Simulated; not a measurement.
**Run report: Ti, single-point calculation (part 2 of 2)**

Continued. System: Ti (slab, 16 atoms in the cell). Method: DFT PBE, scalar-relativistic, plane waves, PAW, no spin polarisation; cutoff 420 eV, 3×3×1 k-mesh, Gaussian smearing of 0.1 eV. The structure derives from an entry of the Crystallography Open Database. It belongs to a series of runs on one base structure; here: the slab at its places in the relaxed adsorbed structure.

Geometry of the input (Å; fractional positions):
```
5.8153  0.0000  0.0000
0.0000  5.8153  0.0000
0.0000  0.0000  27.3281
Ti 0.2500  0.2500  0.2927
Ti 0.2500  0.7500  0.2927
Ti 0.7500  0.2500  0.2927
Ti 0.7500  0.7500  0.2927
Ti 0.5000  0.5000  0.3680
Ti 0.5000  0.0000  0.3680
Ti 0.0000  0.5000  0.3680
Ti 0.0000  0.0000  0.3680
Ti 0.7554  0.7501  0.4464
Ti 0.7516  0.2500  0.4479
Ti 0.2446  0.7499  0.4464
Ti 0.2484  0.2500  0.4479
Ti 0.0004  0.0061  0.5206
Ti -0.0004  0.4939  0.5206
Ti 0.5003  -0.0066  0.5143
Ti 0.4997  0.5066  0.5143
```

Output, continued:
```
  k-point 1: bands = ["-55.5691", "-55.5564", "-55.5443", "-55.5305", "-55.5241", "-55.5029", "-55.4280", "-55.3997", "-55.3325", "-55.3116", "-55.2906", "-55.2707", "-55.2277", "-55.2187", "-55.2043", "-55.1841", "-31.9862", "-31.9777", "-31.9690", "-31.9685", "-31.9661", "-31.9514", "-31.9433", "-31.9426", "-31.9335", "-31.9251", "-31.9164", "-31.9122", "-31.9021", "-31.8858", "-31.8408", "-31.7917", "-31.7425", "-31.7293", "-31.7097", "-31.6978", "-31.6620", "-31.6561", "-31.6479", "-31.6390", "-31.6081", "-31.5921", "-31.5851", "-31.5826", "-31.5788", "-31.5649", "-31.5515", "-31.5310", "-31.5050", "-31.4913", "-31.4769", "-31.4655", "-31.4418", "-31.4311", "-31.4120", "-31.3987", "-31.3941", "-31.3919", "-31.3665", "-31.3636", "-31.3361", "-31.3180", "-31.3072", "-31.2921", "-3.6893", "-2.5527", "-2.2747", "-1.4443", "-1.3393", "-0.7887", "-0.7052", "-0.6787", "-0.6747", "-0.6626", "-0.6586", "-0.2000", "-0.1380", "-0.1035", "-0.0510", "-0.0287", "0.0398", "0.0861", "0.1349", "0.4396", "0.4605", "0.4914", "0.5430", "0.5833", "0.5959", "0.9925", "1.0077", "1.0377", "1.2060", "1.2198", "1.2673", "1.3243", "1.3380", "1.4375", "1.5121", "1.5508", "1.6242", "1.6984", "1.7235", "1.9866", "2.0861", "2.1700", "2.1726", "2.2109", "2.3419", "2.3630", "2.3779", "2.4109", "2.4448", "2.4578", "2.5169", "2.6341"]
  k-point 2: bands = ["-55.5688", "-55.5634", "-55.5453", "-55.5229", "-55.5175", "-55.5033", "-55.4435", "-55.3894", "-55.3328", "-55.3114", "-55.2908", "-55.2707", "-55.2308", "-55.2158", "-55.2049", "-55.1839", "-31.9964", "-31.9832", "-31.9776", "-31.9689", "-31.9591", "-31.9546", "-31.9521", "-31.9519", "-31.9214", "-31.9178", "-31.9070", "-31.9021", "-31.8911", "-31.8856", "-31.8393", "-31.8015", "-31.7415", "-31.7283", "-31.7076", "-31.6953", "-31.6949", "-31.6545", "-31.6364", "-31.6360", "-31.6100", "-31.6005", "-31.5994", "-31.5861", "-31.5695", "-31.5492", "-31.5363", "-31.5209", "-31.5064", "-31.5022", "-31.4722", "-31.4663", "-31.4433", "-31.4381", "-31.4113", "-31.4041", "-31.3936", "-31.3932", "-31.3713", "-31.3540", "-31.3330", "-31.3167", "-31.3114", "-31.2894", "-3.6894", "-2.5533", "-2.2745", "-1.4454", "-1.3423", "-0.7909", "-0.7064", "-0.6937", "-0.6844", "-0.6600", "-0.6464", "-0.1783", "-0.1388", "-0.1072", "-0.0578", "-0.0291", "0.0242", "0.0821", "0.1294", "0.4111", "0.4550", "0.4840", "0.5421", "0.5868", "0.5965", "0.9958", "1.0023", "1.0252", "1.1853", "1.2351", "1.2672", "1.3212", "1.3331", "1.4604", "1.5166", "1.5582", "1.6346", "1.6745", "1.7285", "1.9895", "2.0748", "2.1599", "2.1760", "2.1932", "2.2864", "2.3913", "2.4016", "2.4230", "2.4305", "2.4915", "2.5183", "2.6413"]
  k-point 4: bands = ["-55.5579", "-55.5531", "-55.5354", "-55.5340", "-55.5278", "-55.5133", "-55.4311", "-55.4021", "-55.3226", "-55.3017", "-55.3013", "-55.2809", "-55.2239", "-55.2111", "-55.2075", "-55.1920", "-31.9725", "-31.9548", "-31.9507", "-31.9410", "-31.9341", "-31.9129", "-31.9032", "-31.8963", "-31.8907", "-31.8873", "-31.8753", "-31.8734", "-31.8682", "-31.8519", "-31.8427", "-31.8040", "-31.7405", "-31.7071", "-31.7059", "-31.7013", "-31.6956", "-31.6892", "-31.6744", "-31.6671", "-31.6472", "-31.6446", "-31.6325", "-31.6236", "-31.5806", "-31.5684", "-31.5455", "-31.5405", "-31.4961", "-31.4924", "-31.4894", "-31.4759", "-31.4728", "-31.4476", "-31.4391", "-31.4283", "-31.3861", "-31.3784", "-31.3725", "-31.3633", "-31.3603", "-31.3355", "-31.3293", "-31.3160", "-3.1577", "-2.0469", "-1.8595", "-1.8547", "-1.1185", "-0.9931", "-0.9890", "-0.8786", "-0.4116", "-0.2807", "-0.2500", "-0.2318", "-0.1989", "0.1709", "0.2285", "0.2452", "0.2785", "0.3339", "0.3711", "0.3981", "0.4244", "0.6182", "0.6845", "0.7751", "0.8555", "0.8610", "0.9492", "0.9546", "0.9669", "0.9739", "1.2313", "1.2603", "1.3027", "1.3369", "1.3522", "1.3615", "1.5566", "1.5823", "1.5970", "1.7181", "2.0056", "2.0321", "2.1284", "2.1623", "2.1693", "2.2191", "2.2597", "2.2768", "2.3359", "2.3582", "2.3917", "2.4660"]
```

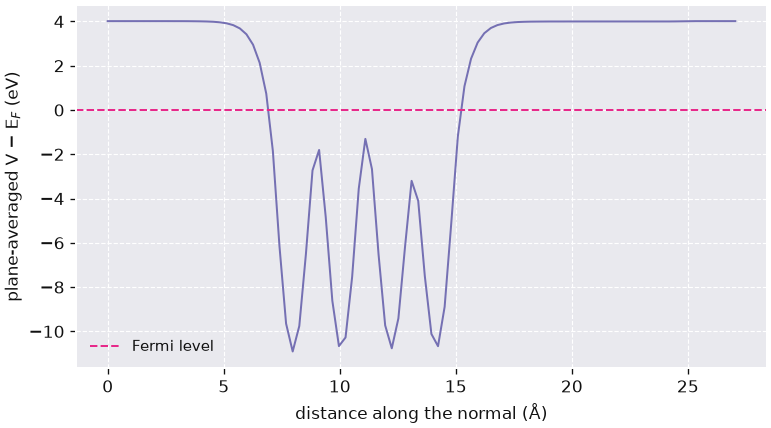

Fig. 1: Plane average of the electrostatic potential energy of an electron across the cell, from the Fermi level. The vacuum level lies 4.00 eV above the Fermi level.

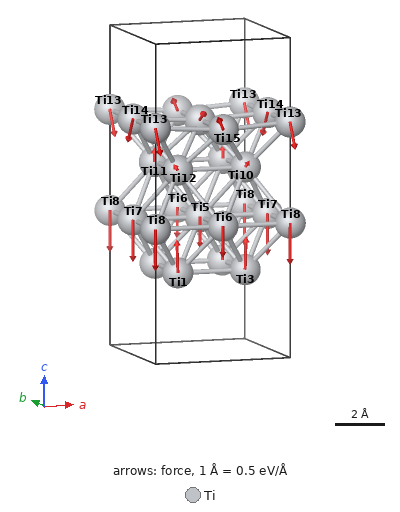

Fig. 2: Forces on the atoms as red arrows (ball-and-stick view of the cell of the calculation, with the vacuum cut short, seen slightly off an axis; atoms are numbered from 1 in the order of the input). The largest act on Ti7, Ti8 (0.87 eV/Å); Ti2, Ti4 (0.73 eV/Å); Ti1, Ti3 (0.69 eV/Å); Ti5, Ti6 (0.66 eV/Å), among others. The geometry is not a stationary point of this energy.

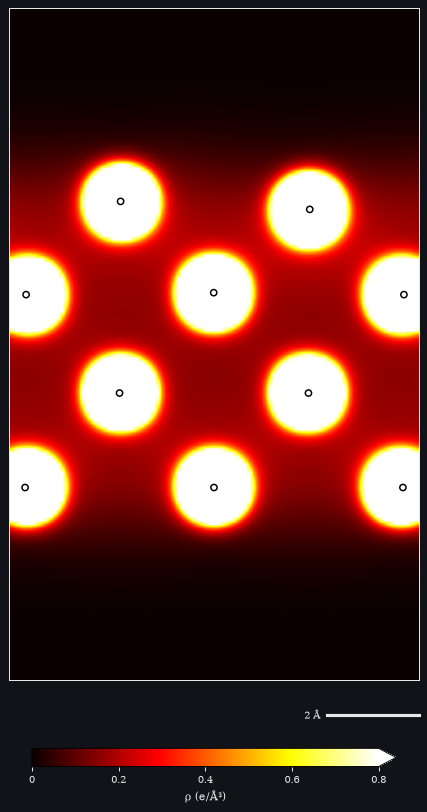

Fig. 3: Valence charge density (pseudo) on the (110) plane of the calculation cell, a cut from vacuum to vacuum. Circles mark the nuclei in the plane (Ti). Atoms in the plane: Ti. Ti–Ti (2.77 Å): ρ is about 0.23 e/Å³ halfway. Ti–Ti (2.84 Å): the density is about 0.22 e/Å³ at the midpoint. Ti–Ti (2.91 Å): ρ at the midpoint is about 0.2 e/Å³. Ti–Ti (2.95 Å): ρ is about 0.18 e/Å³ halfway. Ti–Ti (2.98 Å): the density is about 0.17 e/Å³ at the midpoint. The density dies away to nearly zero in the vacuum. The fields are those of the smooth PAW valence density.

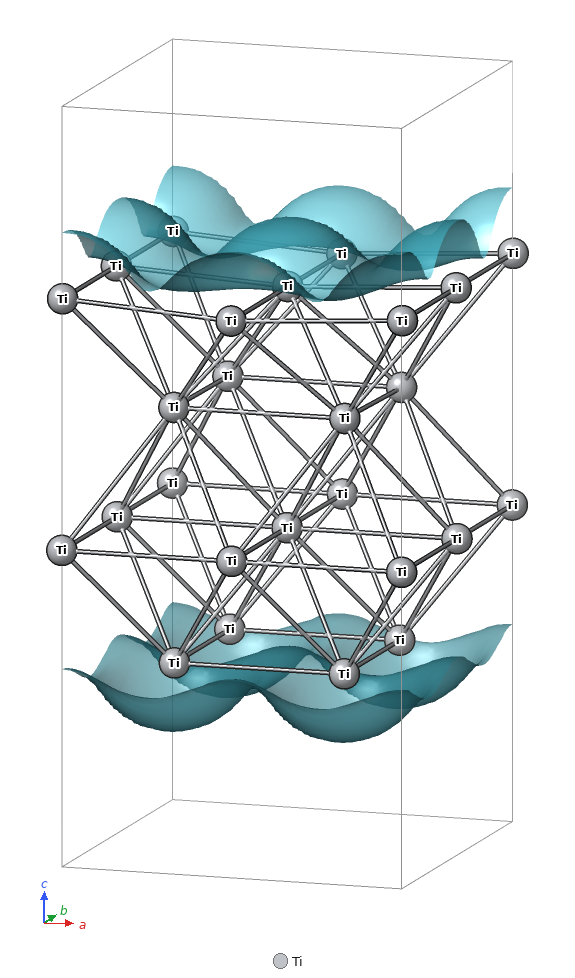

Fig. 4: Isosurface of the valence charge density (pseudo) at 0.15 e/Å³ (cyan), seen slightly off an axis. Sticks mark near contacts. At this value the density is joined into sheets; it holds about 95 % of the electrons treated as valence (semicore included). On the grid the lowest density along these lines, outside the cores, is 0.23 e/Å³ (Ti–Ti, 2.77 Å), 0.2 e/Å³ (Ti–Ti, 2.83 Å), 0.19 e/Å³ (Ti–Ti, 2.89 Å) and 0.18 e/Å³ (Ti–Ti, 2.95 Å).

Key numbers:

```json
{"quantity": "outcome", "value": "converged"}
{"quantity": "electrons treated", "value": "192"}
{"quantity": "free energy", "value": "−39986.6593 eV"}
{"quantity": "work function, top face", "value": "4.00 eV"}
{"quantity": "work function, bottom face", "value": "4.02 eV"}
{"quantity": "Fermi energy", "value": "1.322 eV"}
{"quantity": "gap on the k-point mesh", "value": "none (metallic)"}
{"quantity": "work function (upper face)", "value": "4.00 eV"}
{"quantity": "largest force (length of the vector)", "value": "0.873 eV/Å"}
{"quantity": "hardware", "value": "4 threads of Intel Xeon @ 2.50GHz (Skylake/Cascade Lake), 189 GiB of memory available, shared host"}
{"quantity": "wall time", "value": "29 s (CPU time 1.8 min)"}
{"quantity": "peak memory", "value": "2.1 GiB"}
```
